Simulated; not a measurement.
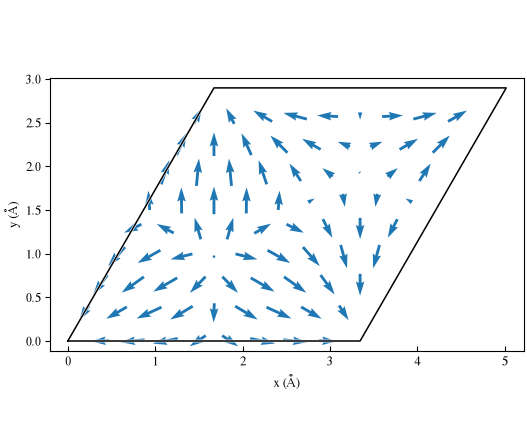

BAs (F-43m, No. 216; 6 atoms in the cell). Gamma surface: rigid slide across a plane, one fault a cell; the plane is (1 −1 1) of the conventional cell, and the faces at the cut hold As and B. Places are given modulo a cell vector. The map is drawn in real space over the plane of the slide. Nothing is relaxed (rigid halves, spacing across the cut fixed). The grid has 9 × 9 points; 19 points were computed and 62 follow by symmetry. The band gap closes in part of the range. Computed with an electronic-structure code, DFT LDA, scalar-relativistic, plane waves, PAW. Settings: cutoff 520 eV, k-mesh 9×9×4 in the order of the run's cell vectors, gaussian smearing 0.05 eV, no spin polarisation.

Drawn: arrows along the force (downhill), their lengths compressed, the outline of one cell of the plane.

The arrows alone are given. Where is the energy lowest?

The arrows converge at (0/9, 0/9) of the cell vectors (read from the interpolated surface).

The energy map of the same scan:

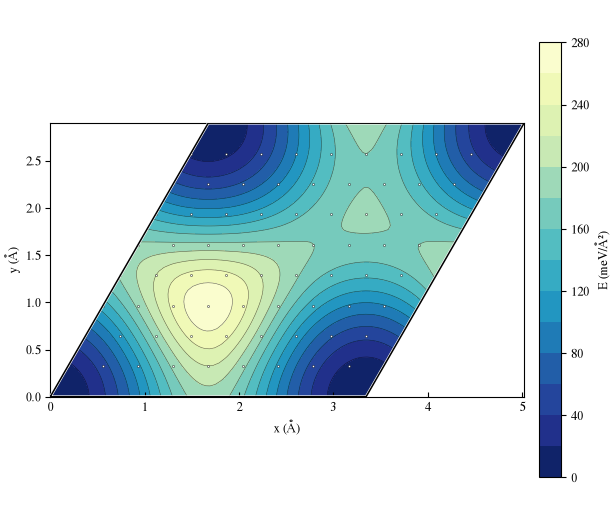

Energies are in meV/Å², from the lowest grid point; between grid points the surface is interpolated.

Run time: the run behind this (6 atoms in its input) took 13 min of wall time on 2 threads of Arm Neoverse N1. Launch command: `dft run input.yaml --threads 2 --pin off --max-ram 4096MiB --backend cpu --events-out ev --progress --plain --runs-dir out`. The host was shared with other jobs. The program was a development build.
